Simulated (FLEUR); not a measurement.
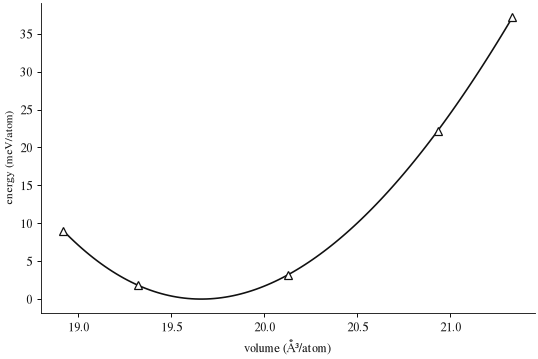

The plot gives the computed energy against volume for Si, space group P6_3/mmc (No. 194).

Cell as given: a = 3.831 Å, b = 3.831 Å, c = 6.333 Å, α = 90.00°, β = 90.00°, γ = 120.00°; 4 atoms.

Computed with FLEUR MaX-R8.1 (later development tree): all-electron LAPW DFT, no spin polarisation; energies at scaled volumes of the given cell, shape and fractions fixed, counted from the fit's minimum, third-order Birch-Murnaghan fit. Level: LDA.

k mesh 8×8×4; occupations Fermi–Dirac; smearing width 0.05 eV; potentials all electron; program settings basis FLAPW, kmax 4.9 1/bohr.

Tabulate the plotted points.

```
volume (Å³/atom)  energy (meV/atom)
           18.92               9.04
           19.32               1.83
           20.13               3.18
           20.93              22.17
           21.33              37.16
```

Keep in mind: the atomic fractions, and in a volume scan the shape, are frozen while scaling, which makes layered, chain and framework solids too stiff.
